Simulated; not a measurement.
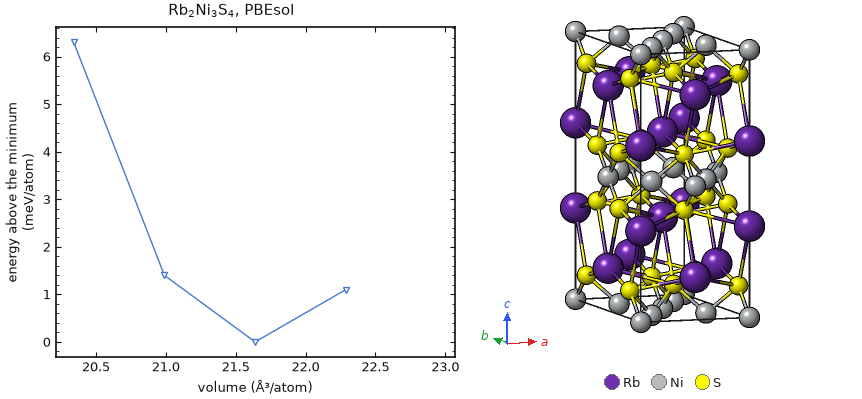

Plotted: energy above the minimum against volume for Rb₂Ni₃S₄, space group Fmmm (No. 69). The conventional cell is drawn beside the plot.

Structure:
```yaml
crystal:
  lattice:
    - [0.00000, 4.92639, 6.80468]
    - [2.90479, 0.00000, 6.80468]
    - [2.90479, 4.92639, 0.00000]
  atoms:
    - { symbol: Rb, position: [0.65905, 0.65905, 0.34095] }
    - { symbol: Rb, position: [0.34095, 0.34095, 0.65905] }
    - { symbol: Ni, position: [0.00000, 0.00000, 0.00000] }
    - { symbol: Ni, position: [0.00000, 0.00000, 0.50000] }
    - { symbol: Ni, position: [0.50000, 0.50000, 0.00000] }
    - { symbol: S, position: [0.06333, 0.72793, 0.27207] }
    - { symbol: S, position: [0.27207, 0.93667, 0.06333] }
    - { symbol: S, position: [0.72793, 0.06333, 0.93667] }
    - { symbol: S, position: [0.93667, 0.27207, 0.72793] }
```

Method: third-order Birch-Murnaghan fit to density functional energies at scaled volumes of the given relaxed cell, shape and atoms relaxed at each volume (as far as symmetry leaves them free); energies count from the fitted minimum; plane waves with PAW datasets, Γ-centred k mesh. Level: PBEsol, no spin polarisation.

- wave cutoff: 420 eV
- k mesh: 6×6×6
- occupations: Gaussian
- smearing width: 0.02 eV

The point at volume 22.937 Å³/atom is left out of the plot. What does the calculation give there?

```csv
volume (Å³/atom),energy above the minimum (meV/atom)
22.937,3.8
```

Caveats: pressure derivative unusual; run without spin, though Ni often carries a moment.

Wall-clock times with 9 atoms in the input, where recorded: PBEsol fixed-volume relaxation (4 runs), 46 to 73 s each; PBEsol cell relaxation, 69 s. They ran on 2 threads of Intel Xeon Platinum 8488C (Sapphire Rapids). Launch command: `dft run input.yaml --threads 2 --pin off --max-ram 5120MiB --backend cpu --events-out ev --progress --plain --runs-dir out`. This isn't a like-for-like benchmark. The hosts were shared, and the program was a development build.
